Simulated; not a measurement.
Consider NaHF2.

Space group C2; the calculation finds a residual pressure of about −3 GPa at this fixed cell. The cell comes from a database of computed structures, not from a measurement.

The calculation's input:

```
crystal:
  lattice:
    - [2.53409, -2.861674, 0.0]
    - [2.53409, 2.861674, 0.0]
    - [-0.516493, 0.0, 3.202842]
  atoms:
    - { symbol: Na, position: [0.262752, 0.737248, 0.5] }
    - { symbol: H, position: [0.901683, 0.098317, 0.0] }
    - { symbol: F, position: [0.123141, 0.283474, 0.89062] }
    - { symbol: F, position: [0.716526, 0.876859, 0.10938] }
basis:
  ecutwfc: 500
  fft_grid_basis: typed
kpoints:
  mp_grid: { grid: [8, 8, 10] }
hamiltonian:
  xc: r2scan
scf:
  occupations: { method: gaussian, width: 0.05 }
output:
  forces: true
  stress: true
  eigenvalues: true
  bader: true
  write_density: true
  volumetric_format: npy
  elf: true
```

Run with:

```sh
dft run input.yaml --threads 1 --pin off --max-ram 2560MiB --backend cpu --events-out ev --progress --plain --runs-dir out
```

The picture shows the conventional cell (a = 5.07 Å, b = 5.72 Å, c = 3.24 Å, α = 90.00°, β = 99.16°, γ = 90.00°).

Computed with DFT r2SCAN, scalar-relativistic, plane waves, PAW.

Predict the deformation density (crystal less neutral atoms): where will charge gather?

Answer. F–H (1.15 Å): Δρ is +0.29 e/Å³ at the midpoint (inside or at the edge of a masked core, so read it with care).
- F–Na (2.30 Å): Δρ is about zero at the midpoint (close to a masked core, so read it with care).
- Na–Na (3.24 Å): Δρ is −0.02 e/Å³ at the midpoint.
- Over the whole cell, outside the masked cores, the largest gain lies at the edge of the masked cores of H and F, and the largest loss lies at the edge of the masked core of H.
- In all about 0.17 e an atom is rearranged against the free atoms.
- Bader charges: Na +0.92, H +0.73 and F −0.82 e.

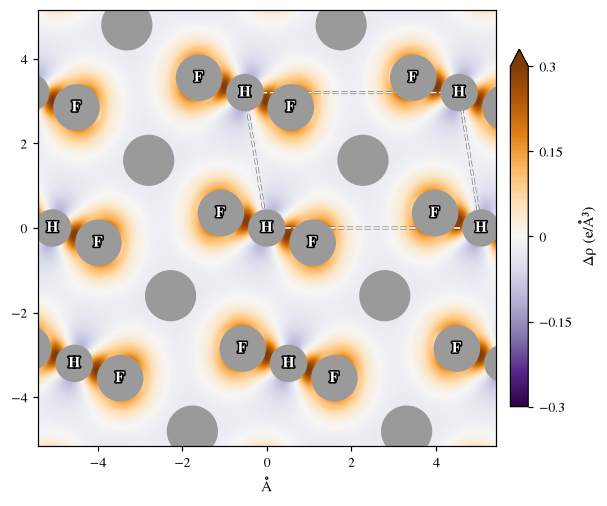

Computed deformation density: a map on the (010) plane of the conventional cell, with grey discs over the atomic cores.

Cores are masked to 1.0 Å (Na), 0.4 Å (H) and 0.6 Å (F).

Core electrons are frozen (PAW), so the fields are smoothed inside the atomic spheres.

Run time: 34 s on 1 thread of Intel(R) Xeon(R) 6975P-C (Granite Rapids), on a shared host, peak memory 0.69 GiB.
